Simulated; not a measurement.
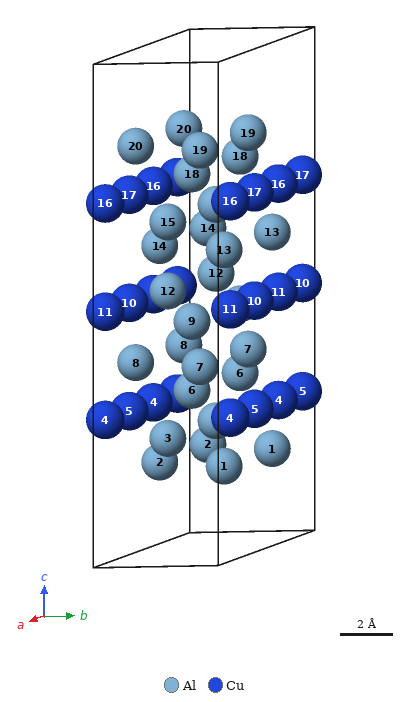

The input geometry (spheres-only view of the 2 × 1 repeat of the cell, with the vacuum cut short, seen slightly off an axis; atoms are numbered from 1 in the order of the input). An atom can appear more than once, as a periodic image.

## Run report: Al$_{7}$Cu$_{3}$, single-point calculation (part 1 of 2)

Al$_{7}$Cu$_{3}$ (slab, 20 atoms in the cell), computed with DFT PBEsol, scalar-relativistic, plane waves, PAW, no spin polarisation.

The structure derives from an entry of the Crystallography Open Database. It belongs to a series of runs on one base structure; here: (1 1 0) slab cut from the bulk. Figures and captions count atoms from 1; the log counts them from 0 in places.

### Input
```yaml
crystal:
  lattice:
    - [4.8278486181, 0.0, 0.0]
    - [-2.413924309, 4.2377626285, 0.0]
    - [0.0, 0.0, 27.7132878855]
  atoms:
    - { symbol: Al, position: [0.4093199576, 0.8186399152, 0.2706283004] }
    - { symbol: Al, position: [0.0906800424, 0.1813600848, 0.2706283004] }
    - { symbol: Al, position: [0.75, 0.5, 0.319352953] }
    - { symbol: Cu, position: [0.75, 0.0, 0.3470855336] }
    - { symbol: Cu, position: [0.25, 0.0, 0.3470855336] }
    - { symbol: Al, position: [0.25, 0.5, 0.3748181142] }
    - { symbol: Al, position: [0.9093199576, 0.8186399152, 0.4235427668] }
    - { symbol: Al, position: [0.5906800424, 0.1813600848, 0.4235427668] }
    - { symbol: Al, position: [0.25, 0.5, 0.4722674194] }
    - { symbol: Cu, position: [0.25, 0.0, 0.5] }
    - { symbol: Cu, position: [0.75, 0.0, 0.5] }
    - { symbol: Al, position: [0.75, 0.5, 0.5277325806] }
    - { symbol: Al, position: [0.4093199576, 0.8186399152, 0.5764572332] }
    - { symbol: Al, position: [0.0906800424, 0.1813600848, 0.5764572332] }
    - { symbol: Al, position: [0.75, 0.5, 0.6251818858] }
    - { symbol: Cu, position: [0.75, 0.0, 0.6529144664] }
    - { symbol: Cu, position: [0.25, 0.0, 0.6529144664] }
    - { symbol: Al, position: [0.25, 0.5, 0.680647047] }
    - { symbol: Al, position: [0.9093199576, 0.8186399152, 0.7293716996] }
    - { symbol: Al, position: [0.5906800424, 0.1813600848, 0.7293716996] }
basis:
  ecutwfc: 420
kpoints:
  mp_grid: { grid: [8, 8, 1] }
hamiltonian:
  xc: pbesol
scf:
  occupations: { method: gaussian, width: 0.1 }
output:
  forces: true
  stress: true
  eigenvalues: true
  write_density: true
  write_potential: true
  elf: true
  volumetric_format: npy
efield:
  axis: 3
  dipole_correction: true
  ramp_width: 0.04
```

Launch command:
```bash
dft run input.yaml --threads 2 --pin off --max-ram 5120MiB --backend cpu --events-out ev --progress --plain --runs-dir out
```

### What the program printed
```
Engine: dft, x86_64-unknown-linux-gnu
Pseudopotentials: kind: paw
Pseudopotential: Al, paw, valence charge 3, recommended cutoff 420 eV (normal), Al.paw
Pseudopotential: Cu, paw, valence charge 19, recommended cutoff 420 eV (normal), Cu.paw
Functional definition: PBEsol
  exchange = pbesol_x
  correlation = pbesol_c
Crystal: 20 atoms, lattice volume = 566.994 Å³
Basis set: ecut = 420 eV, 11011 PW (Γ), exchange–correlation on 72×72×384 points (8 copies of the dense FFT grid, shifted against one another)
Bands: 98, of which v1, the nominal top of the filled ones, is band 78 counted from 1 (77 counted from 0)
Symmetry: 4 space group operations
k-points: 21 of 64
Non-local potential: Al, projectors of the file, l = 0: 2, l = 1: 2, l = 2: 1
Non-local potential: Cu, projectors of the file, l = 0: 3, l = 1: 2, l = 2: 3, l = 3: 1
PAW form: soft (Blöchl's): semilocal exchange-correlation on the pseudo side does not see the compensation charge
PAW frozen core: Al, regenerated for the run's functional, and the local potential with it (the file was generated under x = pbe(κ = 0.804, μ = 0.2195149727645171), c = pbe(β = 0.06672455060314922))
PAW frozen core: Cu, regenerated for the run's functional, and the local potential with it (the file was generated under x = pbe(κ = 0.804, μ = 0.2195149727645171), c = pbe(β = 0.06672455060314922))
PAW one-centre angular grid: Al, 110 points (default); XC on 64 Gauss nodes
PAW one-centre angular grid: Cu, 590 points (default); XC on 64 Gauss nodes
Initial density: superposition of atomic densities (neutral atoms: chi_scale 0, normalization atom), corrected by the library's trained network
Initial wavefunctions: pseudopotential atomic-orbital guess
Functional: x = pbesol(κ = 0.804, μ = 0.12345679012345678), c = pbesol(β = 0.046)
SCF iter   1: F=—  HF=-46876.387792 eV  |F-HF|=—  |Δ(HF+E_count)|=         —  Δρ=4.71e-3  dr2=4.68e-1  ethr=1.77e-3  p=0.000 e·Å  D=2.32e-13 V/Å  ΔV_dip=-0.00 eV  dr2_dipole=2.55e-6  V_vac-E_F(+/−)=4.43/4.43 eV  ⟨swp⟩=8.3  Hψ=9525  notcnv=0  defer=32
efield: sawtooth ramp at fractional position 0.9800 (placed from the atoms, in the widest stretch of the axis that holds none; the zero of the levels goes with the place), width 0.0400; the density the first Hamiltonian is built on has a dipole p = 0.000 e·Å; the dipole correction subtracts the counter field D = 2.32e-13 V/Å, which shifts the + side's vacuum level by -0.00 eV against the − side's; the planar-averaged density in the ramp window peaks in size at 1.5e-5 e/Å³
preconditioner: auto → LDOS  [metal: Δε(μ)=0.050 eV  Ē_g=6.864 eV  σ=0.100 eV  W_gap=0.27  n_scr=108 (ndim 8)  ℏωp=16.2 eV  f_vac=0.416  D(μ)=8.77/eV (n_scr^D=56)  β→1.0]
SCF iter   2: F=—  HF=-46876.459591 eV  |F-HF|=—  |Δ(HF+E_count)|=   7.18e-2  Δρ=1.13e-2  dr2=4.28e-1  ethr=3.00e-4  p=-0.000 e·Å  D=-1.73e-5 V/Å  ΔV_dip=0.00 eV  dr2_dipole=1.60e-6  V_vac-E_F(+/−)=4.46/4.46 eV  ⟨swp⟩=2.3  Hψ=3877  notcnv=0  defer=263
SCF iter   3: F=—  HF=-46876.375625 eV  |F-HF|=—  |Δ(HF+E_count)|=   8.40e-2  Δρ=3.71e-3  dr2=5.20e-2  ethr=2.74e-4  p=-0.000 e·Å  D=-1.36e-5 V/Å  ΔV_dip=0.00 eV  dr2_dipole=1.09e-6  V_vac-E_F(+/−)=4.46/4.45 eV  ⟨swp⟩=2.0  Hψ=2851  notcnv=0  defer=263
SCF iter   4: F=—  HF=-46876.364862 eV  |F-HF|=—  |Δ(HF+E_count)|=   1.08e-2  Δρ=1.73e-4  dr2=5.82e-4  ethr=3.33e-5  p=-0.000 e·Å  D=-2.93e-6 V/Å  ΔV_dip=0.00 eV  dr2_dipole=8.62e-8  V_vac-E_F(+/−)=4.45/4.45 eV  ⟨swp⟩=2.5  Hψ=3498  notcnv=0  defer=263
SCF iter   5: F=—  HF=-46876.364863 eV  |F-HF|=—  |Δ(HF+E_count)|=   9.84e-7  Δρ=1.94e-4  dr2=1.72e-4  ethr=3.73e-7  p=-0.000 e·Å  D=-1.09e-6 V/Å  ΔV_dip=0.00 eV  dr2_dipole=7.71e-9  V_vac-E_F(+/−)=4.45/4.45 eV  ⟨swp⟩=2.5  Hψ=3871  notcnv=0  defer=263
SCF iter   6: F=—  HF=-46876.364849 eV  |F-HF|=—  |Δ(HF+E_count)|=   1.37e-5  Δρ=1.52e-4  dr2=8.46e-5  ethr=1.10e-7  p=-0.000 e·Å  D=-4.53e-7 V/Å  ΔV_dip=0.00 eV  dr2_dipole=3.63e-11  V_vac-E_F(+/−)=4.45/4.45 eV  ⟨swp⟩=2.0  Hψ=2757  notcnv=0  defer=263
SCF iter   7: F=—  HF=-46876.364901 eV  |F-HF|=—  |Δ(HF+E_count)|=   5.22e-5  Δρ=4.44e-5  dr2=1.29e-5  ethr=5.42e-8  p=-0.000 e·Å  D=-2.98e-7 V/Å  ΔV_dip=0.00 eV  dr2_dipole=1.39e-10  V_vac-E_F(+/−)=4.45/4.45 eV  ⟨swp⟩=2.0  Hψ=2828  notcnv=0  defer=185
SCF iter   8: F=—  HF=-46876.364901 eV  |F-HF|=—  |Δ(HF+E_count)|=   2.45e-8  Δρ=1.06e-5  dr2=4.25e-7  ethr=8.26e-9  p=-0.000 e·Å  D=-1.44e-7 V/Å  ΔV_dip=0.00 eV  dr2_dipole=9.31e-13  V_vac-E_F(+/−)=4.45/4.45 eV  ⟨swp⟩=2.1  Hψ=2918  notcnv=0  defer=180
SCF iter   9: F=-46876.364902 eV  HF=-46876.364902 eV  |F-HF|=3.84e-8  |Δ(HF+E_count)|=   8.13e-7  Δρ=3.10e-6  dr2=9.22e-8  ethr=6.41e-11  p=-0.000 e·Å  D=-7.60e-8 V/Å  ΔV_dip=0.00 eV  dr2_dipole=1.03e-10  V_vac-E_F(+/−)=4.45/4.45 eV  ⟨swp⟩=22.8  Hψ=18388  notcnv=0
SCF 1 converged in 9 iterations: F = -46876.364902 eV  dr2 = 9.22e-8
  greatest PAW one-centre occupation: 1.000 electrons in one spin orbital (limit 2), on the Cu atom at site 16 (counted from 0), in its partial waves of l = 0
```

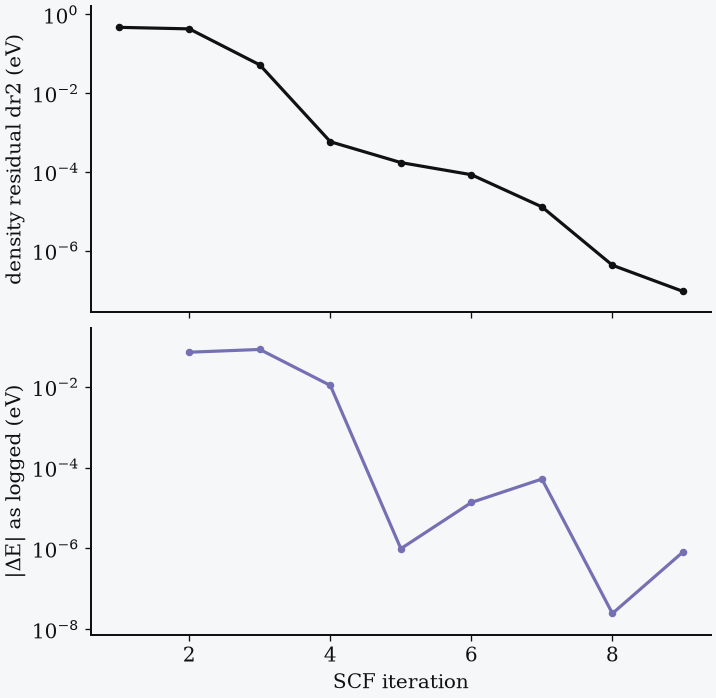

Convergence of the self-consistent field: density residual dr2 and size of the energy change against the SCF iteration. The residual falls at every step.

```
WARN: The output density's exchange-correlation potential varies sharply where the density is thin. Do not read a vacuum level from v_tot or v_xc, or from such a field of the output density. On a cell that repeats whose density bears no net charge and no dipole along the vacuum's axis use v_es (v_loc + v_h of the components); under efield.dipole_correction with no amplitude use v_es + v_field, which holds any external_charges[].barrier, or the levels of the report's work_function block, which leave it out; under a non-zero efield.amplitude the vacuum is tilted and has no level; on a cell that repeats and bears such a dipole with no correction it is tilted too, and efield.dipole_correction with no amplitude gives each side of its ramp a level where efield: is served; in a cell that repeats whose density bears a net charge (total_charge, or a fill off its count) it is curved and has none; of a slab under crystal.periodic whose density bears no net charge use v_es, which has a level on each side, short of where the two are joined; of another it falls or rises all the way out and has none; of a slab beside external_charges read slab_vacuum_level instead, which it has where they leave it neutral. The grid or the basis barely resolves most such structure, and the values can differ between equally converged runs; as a rule a tighter scf.convergence.dr2_threshold does not remove it. Where the density itself ripples (under the LDA too) a higher basis.ecutwfc lessens it. The files hold the spikes' plane waves up to the density's cutoff. Files: v_tot_of_output_density and the like, and their columns of v_z.tsv (output.write_potential); v_xc_of_output_density and the like, and their columns of v_comp_z.tsv (output.write_potential_components). Measured: with its Gaussian average of σ = 0.25 Å subtracted twice, the exchange-correlation potential is over 0.1 eV at 22 of the grid points where the equally averaged density (valence and model cores) is under 1e-3 e/Å³, and 0.187 eV at the most among them, at an averaged density of 1.6e-8 e/Å³. The input density's (outcome.potential() and, of a run that writes arrays, v_tot and v_xc) is over 0.1 eV, so measured, at 103 points of its own thin density, 0.191 eV at the most. See output.write_potential in the manual, Limitations
SCF converged after 9 iterations
Free energy (F): -46876.364902 eV
Harris-Foulkes:  -46876.364902 eV  (|F-HF|=3.84e-8)
Internal energy: -46876.320749 eV  (E = F + TS)
E sigma→0 (E₀):  -46876.342825 eV
Entropy (-TS):   -0.044153 eV (-2.208 meV/atom)
Fermi energy:    3.265962 eV
Dipole field:    D = 0.000008 V/Å  (p = 0.000025 e·Å, saw-weighted, corrected)
Work function:   Φ+ = 4.4496 eV   Φ− = 4.4498 eV
Levels:          The Fermi level and band energies are counted from a zero that moves with the ramp; work functions are not
--- Per-component energies (eV) ---
  E_band       = -3860.959489
  E_kinetic    = 2117.144988
  E_local      = -179620.525680  (includes V_loc(G=0)·N_el)
  E_nonlocal   = 2461.439983
  E_hartree    = 87490.744941
  E_xc         = -1088.199091
  E_vxc        = -1104.026051  (∫ρ·V_xc dr)
  E_paw        = -16095.604712  (= ΣΔE_a)
  E_vpaw       = -2696.361854  (= ΣTr[D̂ρ^β])
  E_aug_tail   = 0.001584  (compensation charges beyond the density's cutoff)
  E_efield     = 0.000000  (sawtooth field / dipole correction)
  E_vefield    = 0.000000  (∫n·V_field dr)
  E_ewald      = 57857.172078
  E_core_change = 1.505160  (= ΣΔE_core)
  E_smearing   = -0.044153  (= −TS)
  E_closure    = 0.000000  (closes the sum)
  Σ components = -46876.364902   (vs F -46876.364902, Δ=0.00e0)
--- Forces (eV/Å), atoms counted from 1 ---
  atom   1  Al     0.00000000     0.03044613    -0.00947972
  atom   2  Al    -0.00000000    -0.03044613    -0.00947972
  atom   3  Al     0.00000000     0.00000000    -0.11998297
  atom   4  Cu    -0.00000000     0.00000000     0.15102564
  atom   5  Cu     0.00000000    -0.00000000     0.15102564
  atom   6  Al     0.00000000     0.00000000    -0.06924028
  atom   7  Al    -0.00000000    -0.02157787     0.00930030
  atom   8  Al     0.00000000     0.02157787     0.00930030
  atom   9  Al    -0.00000000    -0.00000000     0.05336999
  atom  10  Cu     0.00000000    -0.00000000    -0.00000016
  atom  11  Cu     0.00000000     0.00000000    -0.00000016
  atom  12  Al     0.00000000     0.00000000    -0.05337212
  atom  13  Al    -0.00000000    -0.02157623    -0.00929524
  atom  14  Al     0.00000000     0.02157623    -0.00929524
  atom  15  Al     0.00000000    -0.00000000     0.06924535
  atom  16  Cu    -0.00000000     0.00000000    -0.15102551
  atom  17  Cu     0.00000000    -0.00000000    -0.15102551
  atom  18  Al     0.00000000    -0.00000000     0.11997961
  atom  19  Al     0.00000000     0.03044592     0.00947535
  atom  20  Al    -0.00000000    -0.03044592     0.00947535
  max |Σ_I F_I| component: 8.82e-7 eV/Å
--- Stress (GPa, compression-positive) ---
       -2.004512       0.000000       0.000000
        0.000000      -0.686804       0.000000
        0.000000       0.000000      -0.225048
  P = ⅓ Tr σ = -0.9721 GPa (-9.721 kbar)
--- Band table (eV; the first three rows and the last of 21) ---
```

Cost: the PBEsol single point behind this (20 atoms in its input) needed 80 s on 2 threads of Intel Xeon Platinum 8259CL (Skylake/Cascade Lake), with a peak memory of 1.5 GiB. The host was shared, and the program was a development build.
